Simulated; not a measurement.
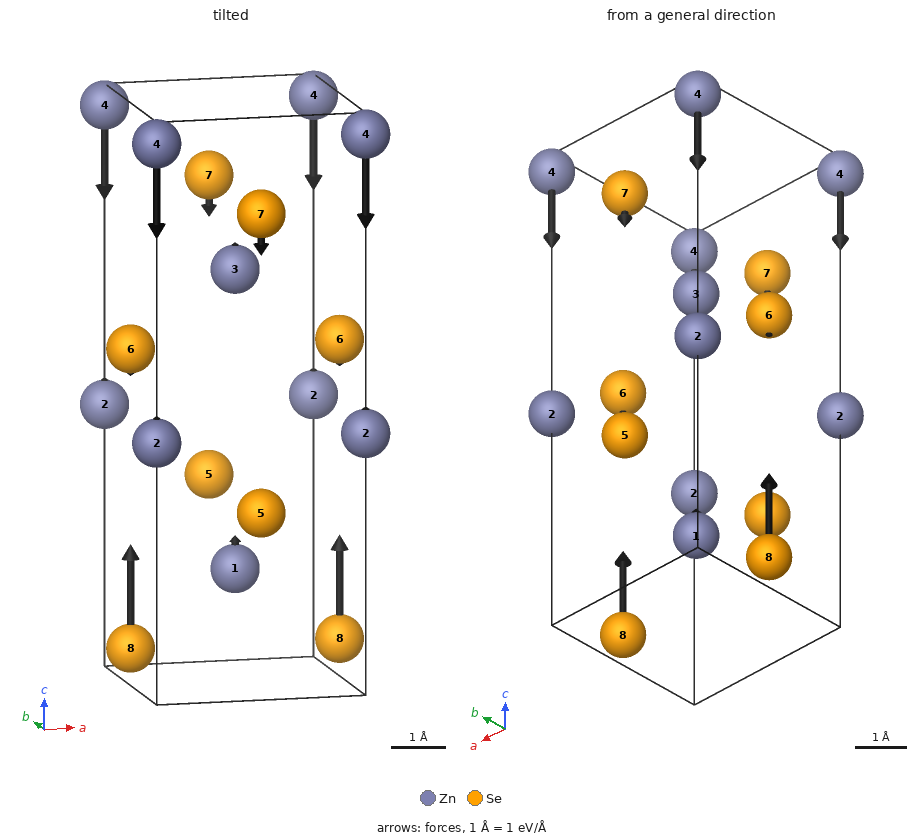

A spheres-only picture of a crystal structure, seen slightly off an axis and from a general direction. Atoms at the boundary of the simulation cell (the box) are drawn once for each face, edge or corner they touch. The arrows are the computed forces on the atoms.

System: ZnSe. Electronic-structure method: DFT r2SCAN, scalar-relativistic, plane waves, PAW. Parameters: 500 eV cutoff, k-point mesh 7×7×3, Gaussian smearing of 0.05 eV, no spin polarisation.

**Do the forces show a relaxed structure?**

No. The atoms still feel forces of up to about 1.5 eV/Å, far above a usual threshold of 0.01 to 0.03 eV/Å.

It goes back to a structure as deposited in the Crystallography Open Database. The cell was then strained or its atoms displaced on purpose. The program was used for an electronic-structure calculation on it.

Run time: the r2SCAN single point behind this (8 atoms in its input) took 38 s on 2 threads of Arm Neoverse V2, with a peak memory of 0.87 GiB. The host was shared, and the program was a development build.
